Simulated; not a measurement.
# Geometry relaxation of Al₃FeSi₂ (part 2 of 2)

Al₃FeSi₂ (I4cm, 12 atoms in the cell); DFT PBE, scalar-relativistic, plane waves, PAW, no spin polarisation; cutoff 420 eV, 10×10×10 k-mesh, Gaussian smearing of 0.1 eV. The structure comes from a database or a generator, so it may or may not be a known phase.

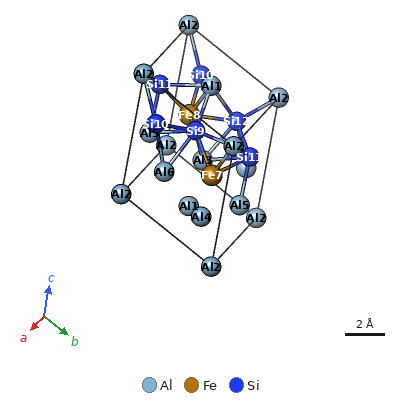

*The geometry at step 3 of the log (ball-and-stick view of the reduced cell, seen at an oblique angle; atoms are numbered from 1 in the order of the input).*

**Output, continued**
```
--- Forces (eV/Å), atoms counted from 1 ---
  atom   1  Al    -0.00000000    -0.00000000     0.00356468
  atom   2  Al    -0.00000000     0.00000000     0.00356468
  atom   3  Al     0.00097749    -0.00097749     0.00005553
  atom   4  Al    -0.00097749     0.00097749     0.00005553
  atom   5  Al    -0.00097749    -0.00097749     0.00005553
  atom   6  Al     0.00097749     0.00097749     0.00005553
  atom   7  Fe     0.00000000     0.00000000    -0.00355719
  atom   8  Fe    -0.00000000    -0.00000000    -0.00355719
  atom   9  Si    -0.00044824     0.00044824    -0.00005924
  atom  10  Si     0.00044824    -0.00044824    -0.00005924
  atom  11  Si     0.00044824     0.00044824    -0.00005924
  atom  12  Si    -0.00044824    -0.00044824    -0.00005924
  max |Σ_I F_I| component: 1.31e-7 eV/Å
--- Stress (GPa, compression-positive) ---
       -0.006758       0.000000       0.000000
        0.000000      -0.006758       0.000000
        0.000000       0.000000       0.001536
  P = ⅓ Tr σ = -0.0040 GPa (-0.040 kbar)
--- Band table (eV; the first three rows and the last of 102) ---
  k-point 0: bands = ["-76.4182", "-76.4181", "-42.5192", "-42.5188", "-42.5153", "-42.5153", "-42.5149", "-42.5149", "-2.0185", "1.6826", "2.4670", "2.4670", "3.8995", "3.9356", "4.2273", "4.2273", "4.5275", "4.5839", "4.7262", "5.2106", "5.9185", "5.9185", "6.7604", "8.1373", "8.1373", "8.2057", "8.4275", "8.8059", "9.0821", "9.4098", "9.4801", "9.4801", "9.8997", "11.6870", "11.8651", "11.8651", "12.6420", "13.1214", "13.6704", "13.6704", "13.9699", "14.0033", "14.3934", "14.3934", "14.9896"]
  k-point 1: bands = ["-76.4182", "-76.4181", "-42.5193", "-42.5188", "-42.5153", "-42.5153", "-42.5150", "-42.5149", "-1.9399", "1.3746", "2.2505", "2.7572", "3.6471", "3.7892", "3.8622", "4.4255", "4.5302", "4.6578", "5.2504", "5.4233", "5.9174", "5.9767", "7.3682", "8.0741", "8.1026", "8.2123", "8.4216", "8.7933", "8.9193", "9.3811", "9.4671", "9.5011", "9.9529", "11.3643", "11.5168", "11.9327", "12.6962", "12.9980", "13.0216", "13.6787", "13.9465", "14.1856", "14.5269", "14.7326", "14.9214"]
  k-point 2: bands = ["-76.4182", "-76.4181", "-42.5193", "-42.5187", "-42.5153", "-42.5152", "-42.5151", "-42.5149", "-1.7051", "0.9452", "1.8665", "2.5638", "3.1666", "3.2815", "4.0387", "4.6171", "4.8503", "5.0873", "6.0479", "6.1090", "6.1575", "6.1618", "7.7337", "7.9866", "8.1420", "8.2468", "8.4174", "8.5433", "8.7682", "9.2745", "9.4164", "9.5599", "10.1884", "10.8233", "11.1794", "11.8762", "12.4628", "12.4705", "12.9205", "13.4466", "13.8984", "13.9806", "14.2194", "14.5856", "15.0788"]
  k-point 101: bands = ["-76.4181", "-76.4181", "-42.5194", "-42.5187", "-42.5153", "-42.5153", "-42.5150", "-42.5150", "-1.1486", "0.6730", "1.1869", "1.7442", "1.7442", "2.6365", "5.3490", "6.3164", "6.3164", "6.7764", "6.9766", "6.9766", "6.9877", "7.2633", "7.2633", "7.7854", "7.8925", "8.1433", "8.1433", "8.2382", "8.2685", "8.5175", "8.7844", "9.0265", "9.1611", "10.3402", "10.6839", "10.6839", "11.6735", "11.6748", "11.6748", "11.8562", "12.7322", "13.1262", "14.0108", "14.7657", "14.7657"]
--- Relaxed structure (4 steps of the walk, 4 accepted, 1 SCFs on fresh bases) ---
  F+E_penalty+E_count = -14732.00316688 eV   max|allowed force component| = 3.565e-3 eV/Å   (the final SCF, on the basis selected at the relaxed cell)
  cell:  # Å, volume = 175.1703 Å³
    - [-3.0297826028968853, 3.0297826028968853, 4.7706505741042164]
    - [3.0297826028968853, -3.0297826028968853, 4.7706505741042164]
    - [3.0297826028968853, 3.0297826028968853, -4.7706505741042164]
  atoms:
    - { symbol: Al, position: [0.49782895692299384, 0.49782895692299384, -4.486262235551843e-21] }
    - { symbol: Al, position: [0.9978289569229939, 0.9978289569229939, -4.486262235551382e-21] }
    - { symbol: Al, position: [0.4836569284648875, 0.30615175751241236, 0.49999999999999994] }
    - { symbol: Al, position: [0.8061517575124124, 0.9836569284648875, 0.5] }
    - { symbol: Al, position: [0.9836569284648875, 0.4836569284648876, 0.17750517095247517] }
    - { symbol: Al, position: [0.3061517575124124, 0.8061517575124124, 0.8224948290475249] }
    - { symbol: Fe, position: [0.7543423344615714, 0.7543423344615714, -4.486262235551852e-21] }
    - { symbol: Fe, position: [0.2543423344615714, 0.2543423344615714, -4.486262235552002e-21] }
    - { symbol: Si, position: [0.5005828714900225, 0.7074371511481123, 0.5] }
    - { symbol: Si, position: [0.20743715114811234, 0.0005828714900225074, 0.5] }
    - { symbol: Si, position: [0.0005828714900225351, 0.5005828714900225, 0.7931457203419102] }
    - { symbol: Si, position: [0.7074371511481123, 0.2074371511481123, 0.20685427965808983] }
```

**Trajectory as extended XYZ (Å, eV, eV/Å), 5 frames, from step=1 to step=5**
```
12
Lattice="-3.0209 3.0209 4.7776 3.0209 -3.0209 4.7776 3.0209 3.0209 -4.7776" Properties=species:S:1:pos:R:3:forces:R:3 step=1 energy=-14731.99832 pressure_GPa=0.50
Al    0.0000    0.0000    4.7604    0.0000   0.0000   0.0046
Al    0.0000    0.0000    9.5379    0.0000   0.0000   0.0046
Al    0.9685    2.0524    1.3835    0.0284  -0.0284   0.0060
Al    2.0524    0.9685    6.1610   -0.0284   0.0284   0.0060
Al   -0.9685    2.0524    6.1610   -0.0284  -0.0284   0.0060
Al    3.9894    0.9685    1.3835    0.0284   0.0284   0.0060
Fe    0.0000    0.0000    7.2156    0.0000   0.0000  -0.0902
Fe    0.0000    0.0000    2.4380    0.0000   0.0000  -0.0902
Si    2.1298    0.8911    3.3781    0.0383  -0.0383   0.0368
Si    0.8911    2.1298   -1.3995   -0.0383   0.0383   0.0368
Si    3.9120    0.8911   -1.3995   -0.0383  -0.0383   0.0368
Si   -0.8911    2.1298    3.3781    0.0383   0.0383   0.0368
12
Lattice="-3.0282 3.0282 4.7731 3.0282 -3.0282 4.7731 3.0282 3.0282 -4.7731" Properties=species:S:1:pos:R:3:forces:R:3 step=2 energy=-14732.00207 pressure_GPa=0.07
Al    0.0000    0.0000    4.7541    0.0000   0.0000   0.0127
Al    0.0000    0.0000    9.5272    0.0000   0.0000   0.0127
Al    0.9750    2.0532    1.3835    0.0024  -0.0024  -0.0071
Al    2.0532    0.9750    6.1566   -0.0024   0.0024  -0.0071
Al   -0.9750    2.0532    6.1566   -0.0024  -0.0024  -0.0071
Al    4.0032    0.9750    1.3835    0.0024   0.0024  -0.0071
Fe    0.0000    0.0000    7.2058    0.0000   0.0000  -0.0663
Fe    0.0000    0.0000    2.4327    0.0000   0.0000  -0.0663
Si    2.1378    0.8904    3.3760    0.0235  -0.0235   0.0339
Si    0.8904    2.1378   -1.3971   -0.0235   0.0235   0.0339
Si    3.9186    0.8904   -1.3971   -0.0235  -0.0235   0.0339
Si   -0.8904    2.1378    3.3760    0.0235   0.0235   0.0339
12
Lattice="-3.0301 3.0301 4.7709 3.0301 -3.0301 4.7709 3.0301 3.0301 -4.7709" Properties=species:S:1:pos:R:3:forces:R:3 step=3 energy=-14732.00282 pressure_GPa=-0.03
Al    0.0000    0.0000    4.7501    0.0000   0.0000   0.0143
Al    0.0000    0.0000    9.5210    0.0000   0.0000   0.0143
Al    0.9768    2.0533    1.3828    0.0017  -0.0017  -0.0020
Al    2.0533    0.9768    6.1537   -0.0017   0.0017  -0.0020
Al   -0.9768    2.0533    6.1537   -0.0017  -0.0017  -0.0020
Al    4.0069    0.9768    1.3828    0.0017   0.0017  -0.0020
Fe    0.0000    0.0000    7.1987    0.0000   0.0000  -0.0212
Fe    0.0000    0.0000    2.4279    0.0000   0.0000  -0.0212
Si    2.1412    0.8888    3.3773    0.0053  -0.0053   0.0054
Si    0.8888    2.1412   -1.3936   -0.0053   0.0053   0.0054
Si    3.9189    0.8888   -1.3936   -0.0053  -0.0053   0.0054
Si   -0.8888    2.1412    3.3773    0.0053   0.0053   0.0054
12
Lattice="-3.0298 3.0298 4.7707 3.0298 -3.0298 4.7707 3.0298 3.0298 -4.7707" Properties=species:S:1:pos:R:3:forces:R:3 step=4 energy=-14732.00289 pressure_GPa=-0.01
Al    0.0000    0.0000    4.7499    0.0000   0.0000   0.0036
Al    0.0000    0.0000    9.5206    0.0000   0.0000   0.0036
Al    0.9771    2.0527    1.3826    0.0010  -0.0010   0.0000
Al    2.0527    0.9771    6.1532   -0.0010   0.0010   0.0000
Al   -0.9771    2.0527    6.1532   -0.0010  -0.0010   0.0000
Al    4.0069    0.9771    1.3826    0.0010   0.0010   0.0000
Fe    0.0000    0.0000    7.1974    0.0000   0.0000  -0.0036
Fe    0.0000    0.0000    2.4268    0.0000   0.0000  -0.0036
Si    2.1416    0.8882    3.3777   -0.0004   0.0004   0.0000
Si    0.8882    2.1416   -1.3929    0.0004  -0.0004   0.0000
Si    3.9179    0.8882   -1.3929    0.0004   0.0004   0.0000
Si   -0.8882    2.1416    3.3777   -0.0004  -0.0004   0.0000
12
Lattice="-3.0298 3.0298 4.7707 3.0298 -3.0298 4.7707 3.0298 3.0298 -4.7707" Properties=species:S:1:pos:R:3:forces:R:3 step=5 energy=-14732.00317 pressure_GPa=-0.00
Al    0.0000    0.0000    4.7499    0.0000   0.0000   0.0036
Al    0.0000    0.0000    9.5206    0.0000   0.0000   0.0036
Al    0.9771    2.0527    1.3826    0.0010  -0.0010   0.0001
Al    2.0527    0.9771    6.1532   -0.0010   0.0010   0.0001
Al   -0.9771    2.0527    6.1532   -0.0010  -0.0010   0.0001
Al    4.0069    0.9771    1.3826    0.0010   0.0010   0.0001
Fe    0.0000    0.0000    7.1974    0.0000   0.0000  -0.0036
Fe    0.0000    0.0000    2.4268    0.0000   0.0000  -0.0036
Si    2.1416    0.8882    3.3777   -0.0004   0.0004  -0.0001
Si    0.8882    2.1416   -1.3929    0.0004  -0.0004  -0.0001
Si    3.9179    0.8882   -1.3929    0.0004   0.0004  -0.0001
Si   -0.8882    2.1416    3.3777   -0.0004  -0.0004  -0.0001
```

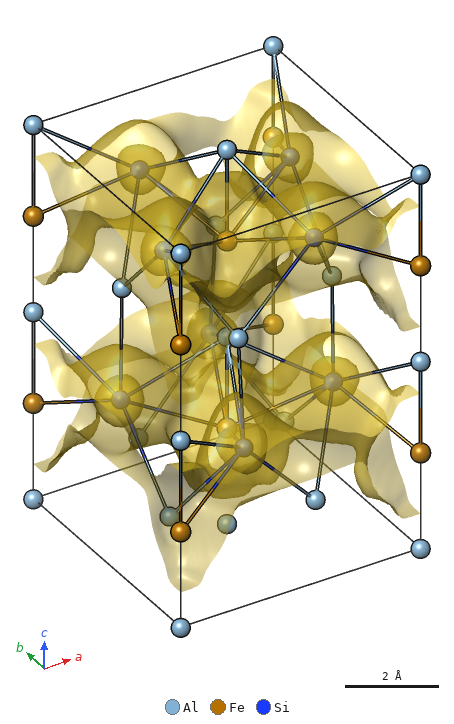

*Isosurface of the valence pseudo-density at 0.3 e/Å³ (yellow), seen at an oblique angle. Sticks mark near contacts. The outline is the cell set on symmetry axes.*

At this value the density is joined into sheets; it holds about 60 % of the electrons treated as valence (semicore included). It is pinched off along the Al–Si (2.59 Å) contacts. On the grid the lowest density along these lines, outside the cores, is 0.35 e/Å³ (Al–Fe, 2.32 Å), 0.39 e/Å³ (Fe–Si, 2.51 Å), 0.44 e/Å³ (Si–Si, 2.51 Å) and 0.25 e/Å³ (Al–Si, 2.59 Å). The plotted fields are those of the smooth pseudo-waves, so they aren't physical inside the PAW spheres.

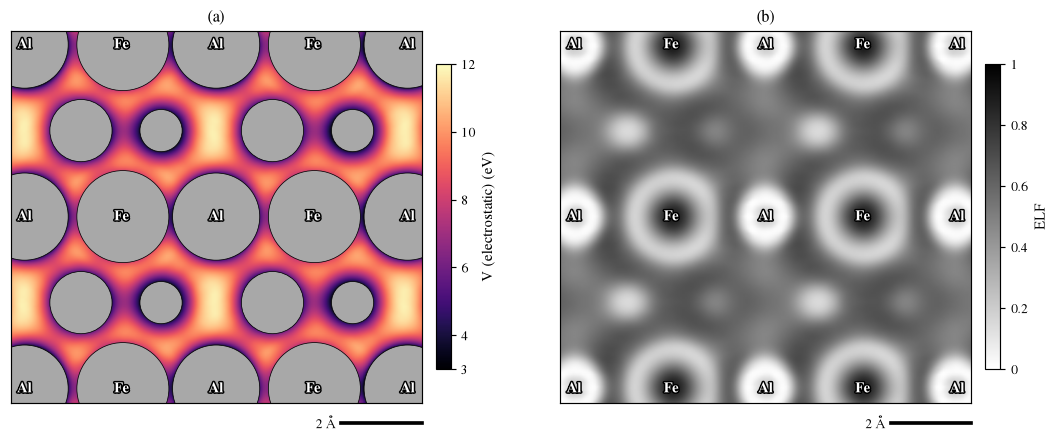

*(a) electrostatic potential (local pseudopotential plus Hartree) felt by an electron; (b) ELF on the (110) plane of the conventional cell. Grey discs, where drawn, cover atomic cores.*

The section cuts through Al and Fe sites. Al–Fe (2.32 Å): the ELF peaks at about 0.60 between the atoms. The strong features right at Fe lie inside the PAW spheres (semicore, d or f shells) and say nothing about bonding. Outside the cores the potential energy rises away from the atoms and is highest about 1.6 Å from the nearest atoms; outside the discs it spans about 8 eV, and its zero is arbitrary.

This output came from the following input.

**The input**
```yaml
crystal:
  lattice:
    - [-3.020895, 3.020895, 4.77756977]
    - [3.020895, -3.020895, 4.77756977]
    - [3.020895, 3.020895, -4.77756977]
  atoms:
    - { symbol: Al, position: [0.4982, 0.4982, 0.0] }
    - { symbol: Al, position: [0.9982, 0.9982, 0.0] }
    - { symbol: Al, position: [0.48448801, 0.30509001, 0.5] }
    - { symbol: Al, position: [0.80509001, 0.98448801, 0.5] }
    - { symbol: Al, position: [0.98448801, 0.48448801, 0.179398] }
    - { symbol: Al, position: [0.30509001, 0.80509001, 0.820602] }
    - { symbol: Fe, position: [0.75514901, 0.75514901, 0.0] }
    - { symbol: Fe, position: [0.25514901, 0.25514901, 0.0] }
    - { symbol: Si, position: [0.50102299, 0.70604998, 0.5] }
    - { symbol: Si, position: [0.20604998, 0.00102299, 0.5] }
    - { symbol: Si, position: [0.00102299, 0.50102299, 0.79497302] }
    - { symbol: Si, position: [0.70604998, 0.20604998, 0.20502698] }
basis:
  ecutwfc: 420
kpoints:
  mp_grid: { grid: [10, 10, 10] }
hamiltonian:
  xc: pbe
scf:
  occupations: { method: gaussian, width: 0.1 }
output:
  forces: true
  stress: true
  eigenvalues: true
  write_density: true
  write_potential: true
  elf: true
  volumetric_format: npy
relax:
  adjacent_minimum: "off"
  f_tol: 0.01
  max_steps: 80
  cell: { stress_tol: 0.05 }
```

Run as:
```bash
dft run input.yaml --threads 4 --pin off --max-ram 8192MiB --backend cpu --events-out ev --progress --plain --runs-dir out
```

**Key numbers**

| quantity | value |
| --- | --- |
| outcome | converged |
| space group (tolerance 0.01 Å) | I4cm (108) |
| electrons treated | 66 |
| free energy | −14732.0032 eV |
| Fermi energy | 10.216 eV |
| gap on the k-point mesh | none (metallic) |
| pressure | 0.00 GPa |
| final volume | 175.17 Å³ |
| largest force (length of the vector) at the end | 0.004 eV/Å |
| final cell | a = 6.412 Å, b = 6.412 Å, c = 6.412 Å, α = 123.61°, β = 123.61°, γ = 83.86° |
| hardware | 4 threads of Intel Xeon (Granite Rapids), 96 GiB of memory available, shared host |
| wall time | 53 s (CPU time 3.5 min) |
| peak memory | 0.98 GiB |

The run has no spin polarisation, so a magnetic state may lie lower.
